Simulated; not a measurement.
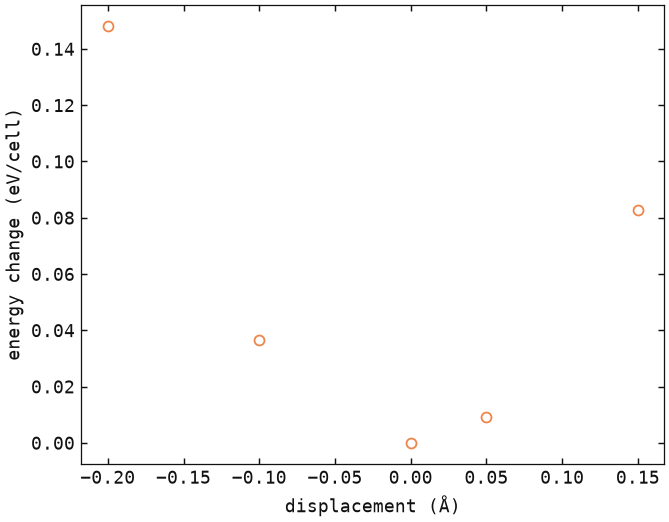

The figure shows the energy change against displacement for TiAl, space group P-6m2 (No. 187).

Structure:
```xyz
2
Lattice="2.8673 0.0000 0.0000 -1.4336 2.4831 0.0000 0.0000 0.0000 4.6781" Properties=species:S:1:pos:R:3 pbc="T T T"
Ti    0.0000    0.0000    0.0000
Al    0.0000    1.6554    2.3390
```

How it was computed, with an electronic-structure code: all atoms of one element of a crystal moved along a line, all else fixed, by plane-wave density functional theory with PAW datasets, free energies less that of the undisturbed cell; scalar-relativistic. Level: r2SCAN, no spin polarisation.

- wave cutoff: 500 eV
- k mesh: 21×21×10
- occupations: Gaussian
- smearing width: 0.15 eV
- k shift: (0, 0, 0) (mesh steps)
- start: as given
- moved element: Ti
- direction: (0, 0, 1) (Cartesian unit vector)

Is the given structure stable along this path?

Yes: the energy rises on both sides of the starting structure, which is therefore a minimum along this path.

Keep in mind: reference crystal is not relaxed.

Run times: 5 of the runs behind this (r2SCAN single point; inputs of 2 atoms) took 20 to 41 s of wall time each (median 22 s), on one thread of Intel Xeon at 2.5 GHz (Skylake/Cascade Lake), where recorded. Some hosts were shared, so the times are rough. The program was a development build.
